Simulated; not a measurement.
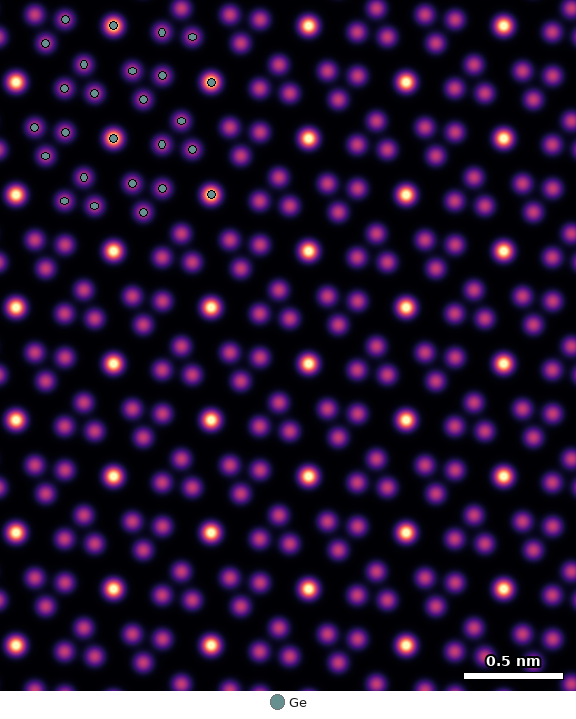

HAADF-like image of Ge (R-3, No. 148) along [001]. Simulated incoherent Z contrast: every atom adds Z^1.7 spread by a probe of 0.76 Å full width; channelling and multiple scattering are left out. The probe carries 15 % of its weight in a tail 2.5 times as wide. Atomic positions: coordinates from a relaxation with the program, DFT PBE, scalar-relativistic, plane waves, PAW.

Coloured dots in one corner mark the columns of the model.

**Describe what the image shows.**

The columns repeat on a hexagonal net with a repeat of 5.78 Å (plane group p6). The brightest columns hold 2 Ge per repeat; in falling brightness follow 1 Ge (about 50 %). Brightness is counted from the darkest point of the image. The shortest distance between visible columns is 1.57 Å in projection (between Ge columns). Along the beam the structure repeats every 5.97 Å (by the cell; the image doesn't show it).

Cost: the PBE cell relaxation behind this (8 atoms in its input) took 61 s (wall time) on 4 threads (processor not recorded). The program was a development build.
